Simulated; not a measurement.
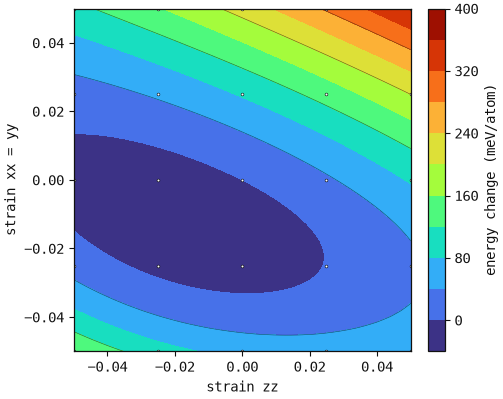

The picture above shows the map of the energy change over strain zz and strain xx = yy.

How it was computed, with an electronic-structure code: biaxial strain in the xy plane and strain along z of a crystal, fractional coordinates fixed, by plane-wave density functional theory with PAW datasets, free energies less that of the undisturbed cell, pressure positive in compression. Level: PBEsol, no spin polarisation.

### For which of these solids was it computed?
A. LiPb, R-3m (No. 166), 22.2 Å³/atom
B. Pt, P6_3/mmc (No. 194), 15.8 Å³/atom
C. TiRh, P4/mmm (No. 123), 15.0 Å³/atom

B, Pt: energy change from −17 meV/atom to 362 meV/atom. The others give: LiPb, energy change from −1.18 meV/atom to 60.07 meV/atom; TiRh, energy change from −11 meV/atom to 256 meV/atom.

For LiPb, limits of the calculation: reference crystal is not relaxed.

For Pt, limits of the calculation: reference crystal is not relaxed.

For TiRh, limits of the calculation: reference crystal is not relaxed.

Time and hardware: 75 of the runs behind this (PBEsol single point; inputs of 2 atoms) needed 4.6 to 20 s of wall time each (median 9.4 s), on one thread of various Arm Neoverse and Intel Xeon processors. The hosts were shared, so the times are rough. The program was a development build.
